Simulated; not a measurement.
System: Rh, space group P6_3/mmc (No. 194).

Starting cell:
```xyz
2
Lattice="2.6915 0.0000 0.0000 -1.3458 2.3309 0.0000 0.0000 0.0000 4.3365" Properties=species:S:1:pos:R:3 pbc="T T T"
Rh    1.3458    0.7770    3.2524
Rh    0.0000    1.5539    1.0841
```

Computed with an electronic-structure code: mode Grüneisen parameters, minus d ln(frequency) over d ln(volume), from cells at 0.98 and 1.02 times the rest volume with shape and atoms relaxed, modes matched by rank; plane waves with PAW datasets, Γ-centred k mesh. Level: PBEsol, no spin polarisation.

- wave cutoff: 420 eV
- k mesh: 18×18×10
- occupations: Fermi–Dirac
- smearing width: 0.15 eV
- phonon method: linear response
- q mesh: 1×1×1

Predict the mode Grüneisen parameters against frequency.

They run from 1.72 to 2.69; none is negative, so every mode shown stiffens under compression.

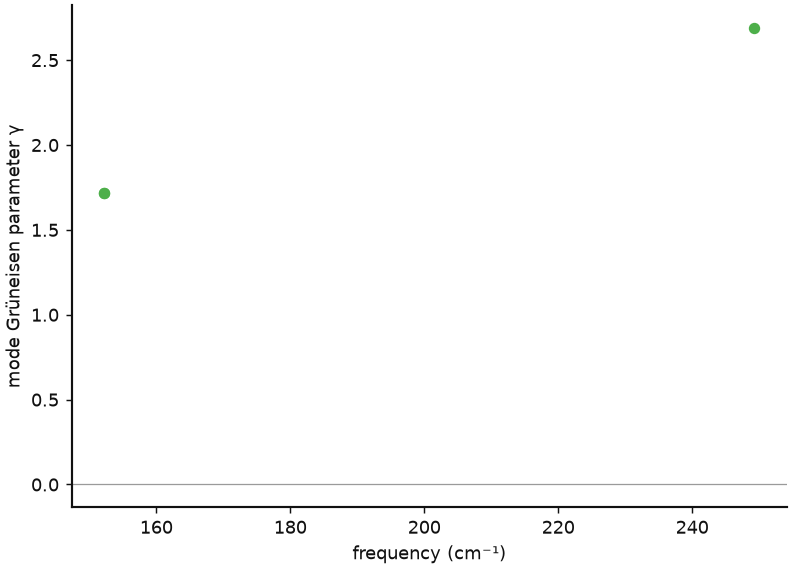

Limits of the calculation: metal sensitive to the k mesh.

Timing: 6 timed runs behind this took 7 to 31 s of wall time each (median 21 s), on one thread of AMD EPYC 9R45 (Zen 5). The hosts were shared, so the times are rough. The program was a development build.
